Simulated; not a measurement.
## Electronic structure of Al16P16H (cell with a defect) in real space

Input

```
crystal:
  lattice:
    - [3.8616872883, 6.6886385864, 0.0]
    - [3.8616872884, -6.6886385864, 0.0]
    - [0.0, 0.0, -12.6792607023]
  atoms:
    - { symbol: Al, position: [0.1666666667, 0.3333333333, 0.4999565596] }
    - { symbol: Al, position: [0.1666666667, 0.3333333333, 0.9999565596] }
    - { symbol: Al, position: [0.1666666667, 0.8333333333, 0.4999565596] }
    - { symbol: Al, position: [0.1666666667, 0.8333333333, 0.9999565596] }
    - { symbol: Al, position: [0.6666666667, 0.3333333333, 0.4999565596] }
    - { symbol: Al, position: [0.6666666667, 0.3333333333, 0.9999565596] }
    - { symbol: Al, position: [0.6666666667, 0.8333333333, 0.4999565596] }
    - { symbol: Al, position: [0.6666666667, 0.8333333333, 0.9999565596] }
    - { symbol: Al, position: [0.3333333333, 0.6666666667, 0.2499565596] }
    - { symbol: Al, position: [0.3333333333, 0.6666666667, 0.7499565596] }
    - { symbol: Al, position: [0.3333333333, 0.1666666667, 0.2499565596] }
    - { symbol: Al, position: [0.3333333333, 0.1666666667, 0.7499565596] }
    - { symbol: Al, position: [0.8333333333, 0.6666666667, 0.2499565596] }
    - { symbol: Al, position: [0.8333333333, 0.6666666667, 0.7499565596] }
    - { symbol: Al, position: [0.8333333333, 0.1666666667, 0.2499565596] }
    - { symbol: Al, position: [0.8333333333, 0.1666666667, 0.7499565596] }
    - { symbol: P, position: [0.1666666667, 0.3333333333, 0.3125434404] }
    - { symbol: P, position: [0.1666666667, 0.3333333333, 0.8125434404] }
    - { symbol: P, position: [0.1666666667, 0.8333333333, 0.3125434404] }
    - { symbol: P, position: [0.1666666667, 0.8333333333, 0.8125434404] }
    - { symbol: P, position: [0.6666666667, 0.3333333333, 0.3125434404] }
    - { symbol: P, position: [0.6666666667, 0.3333333333, 0.8125434404] }
    - { symbol: P, position: [0.6666666667, 0.8333333333, 0.3125434404] }
    - { symbol: P, position: [0.6666666667, 0.8333333333, 0.8125434404] }
    - { symbol: P, position: [0.3333333333, 0.6666666667, 0.0625434404] }
    - { symbol: P, position: [0.3333333333, 0.6666666667, 0.5625434404] }
    - { symbol: P, position: [0.3333333333, 0.1666666667, 0.0625434404] }
    - { symbol: P, position: [0.3333333333, 0.1666666667, 0.5625434404] }
    - { symbol: P, position: [0.8333333333, 0.6666666667, 0.0625434404] }
    - { symbol: P, position: [0.8333333333, 0.6666666667, 0.5625434404] }
    - { symbol: P, position: [0.8333333333, 0.1666666667, 0.0625434404] }
    - { symbol: P, position: [0.8333333333, 0.1666666667, 0.5625434404] }
    - { symbol: H, position: [-0.0036384242, -0.0076094009, 0.9110884906], spin: 1.0 }
basis:
  ecutwfc: 420
  xc_grid: 2
kpoints:
  mp_grid: { grid: [2, 2, 2], shift: [0.0, 0.0, 0.0] }
hamiltonian:
  xc: pbesol
scf:
  occupations: { method: gaussian, width: 0.02 }
output:
  forces: true
  stress: false
  eigenvalues: true
  populations: true
  write_density: true
  write_potential: true
  elf: true
  volumetric_format: npy
magnetization:
  spin_polarized: true
relax:
  adjacent_minimum: "off"
  f_tol: 0.02
  max_steps: 60
```

Run with:

```sh
dft run input.yaml --threads 4 --pin off --max-ram 8192MiB --backend cpu --events-out ev --progress --plain --runs-dir out
```

The fields are those of the relaxed geometry.

Spin-polarised.

All numbers below come from DFT PBEsol, scalar-relativistic, plane waves, PAW.

The density is the valence pseudo-density of a PAW calculation; it isn't the true density close to the nuclei.

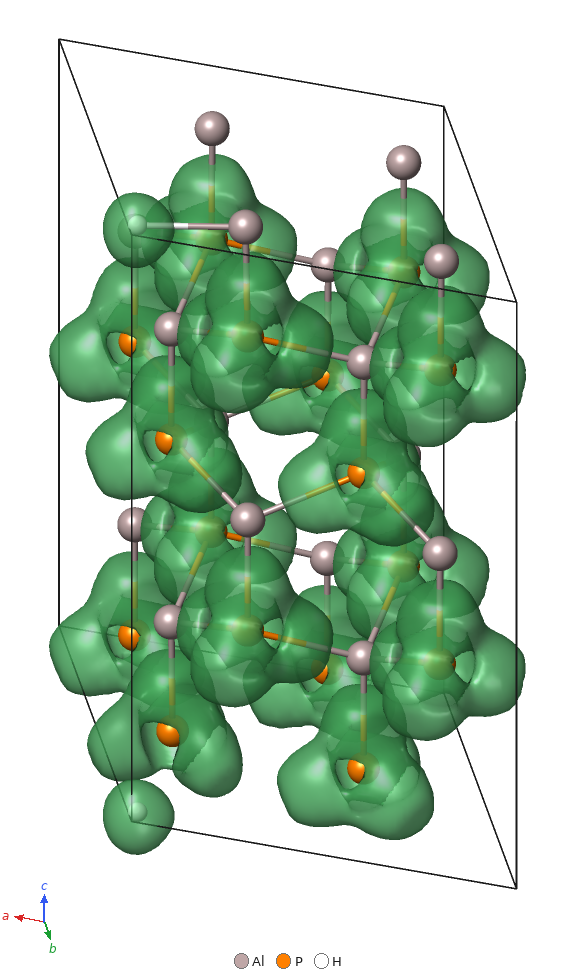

Figure 1. Isosurface of the ELF at 0.75 (green), seen at an oblique angle. Only the valence region is drawn (cores and ρ < 0.01 e/Å³ removed). Sticks mark near contacts.

Where are the electrons localised?

Answer. At this value the surface marks out one region around a hydrogen nucleus and 16 regions on P in which the atom's valence shell and bonds are merged, counted in one cell of 33 atoms. Any copies at cell faces, edges or corners count once. Along the contacts the grid gives the following. Al–H (2.03 Å): the ELF climbs to about 1 towards the hydrogen. Al–P (2.35 Å): the ELF peaks at about 0.95 between the atoms (localised, covalent bonding).

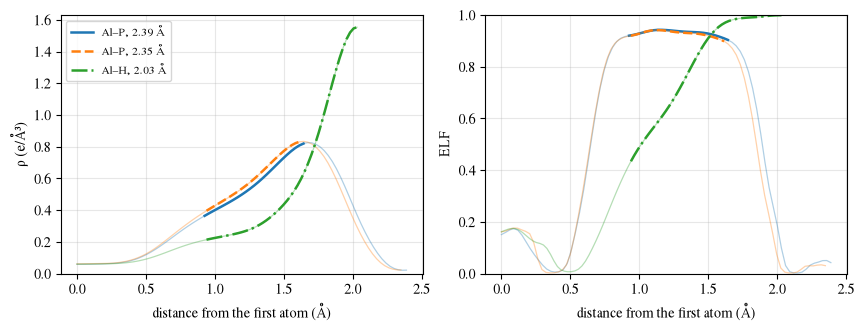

Figure 2. Valence pseudo-density and electron localisation function along straight lines between neighbouring atoms. Thin, pale parts lie inside the atomic spheres.

What can be read from the curves?

Answer. Al–P (2.39 Å): ρ at the midpoint is about 0.5 e/Å³; the ELF peaks at about 0.95 between the atoms.
Al–P (2.35 Å): ρ is about 0.52 e/Å³ halfway; the ELF peaks at about 0.95 between the atoms (a shared electron pair).
Al–H (2.03 Å): the density is about 0.23 e/Å³ at the midpoint; the ELF climbs to about 1 towards the hydrogen.

A run of the PBEsol relaxation behind this (33 atoms in its input) took 2.3 min of wall time on 4 threads of Intel Xeon Platinum 8488C (Sapphire Rapids), with a peak memory of 2.3 GiB. The host was shared, so the time is rough. The program was a development build.
